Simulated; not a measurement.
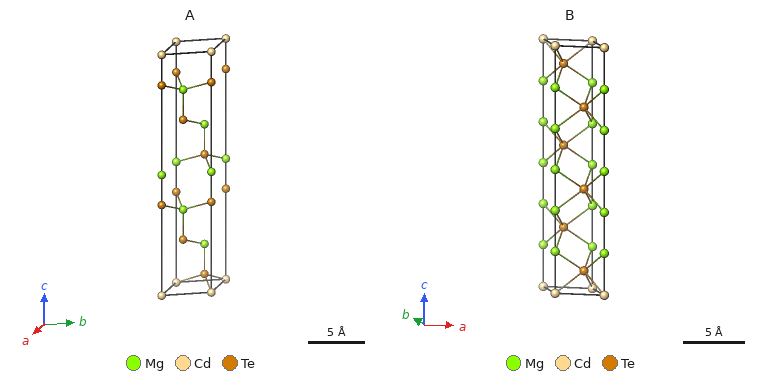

Two structures of Mg5CdTe6, each relaxed to rest (conventional cells in solid outline, small ones repeated, not to one scale). Method: DFT PBE, scalar-relativistic, plane waves, PAW, without spin polarisation.

Question: Identify the two structures.

Answer: A: 12 atoms a cell on a primitive hexagonal lattice, P3m1. B: 12 atoms a cell on a primitive hexagonal lattice, P-3m1.

Question: A or B: which is lower in energy?

Answer: A is lower, by 77 meV/atom at this level of theory (energies at zero smearing). Volumes: A 34.8, B 27.1 Å³/atom.

One or both may be structure types tried for this composition rather than known phases.

Run times: of two timed runs behind this (PBE cell relaxation), the shorter needed 4.6 min of wall time and the longer 13 min, on 1 to 2 threads of Intel Xeon at 2.5 GHz (Skylake/Cascade Lake). Shared hosts; development build.
